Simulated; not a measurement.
The calculation's input:

```
crystal:
  lattice:
    - [2.7036817444, 0.0, 0.0]
    - [0.0, 2.7036817444, 0.0]
    - [0.0, 0.0, 2.7036817444]
  atoms:
    - { symbol: As, position: [0.5, 0.5, 0.5] }
hamiltonian:
  xc: hse06
  pseudopotentials: { kind: paw }
kpoints:
  mp_grid: { grid: [6, 6, 6] }
scf:
  occupations: { method: fermi_dirac, width: 0.05 }
output:
  forces: true
  stress: true
  eigenvalues: true
  write_density: true
  write_potential: true
  elf: true
  volumetric_format: npy
```

Below, planes, directions and counts refer to the conventional cell (a = 2.70 Å, b = 2.70 Å, c = 2.70 Å, α = 90.00°, β = 90.00°, γ = 90.00°).

Space group Pm-3m; a cell that goes back to a database of computed crystals (as listed there, or changed since), not necessarily the ambient phase.

The calculation used Kohn-Sham DFT of a periodic cell, HSE06, built-in PAW.

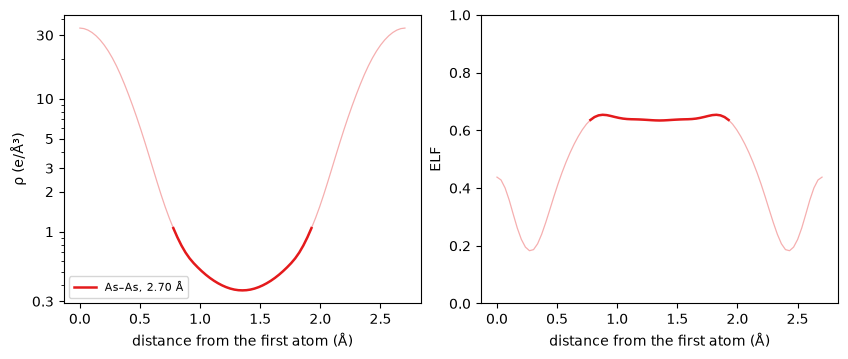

As. Valence electron density and ELF along straight lines between neighbouring atoms. Thin, pale parts lie inside the atomic spheres.

Core electrons are frozen (PAW), and the valence fields are smoothed inside the atomic spheres.

What can be read from the curves?

Answer. As–As (2.70 Å): the density is about 0.36 e/Å³ at the midpoint; the ELF peaks at about 0.65 between the atoms.

Timing: a run of the HSE06 single point behind this needed 12 s (wall time) on one NVIDIA H100 GPU, with 2 threads of AMD EPYC 7R13 (Zen 3). The host was shared, so the time is rough. The program was a development build.
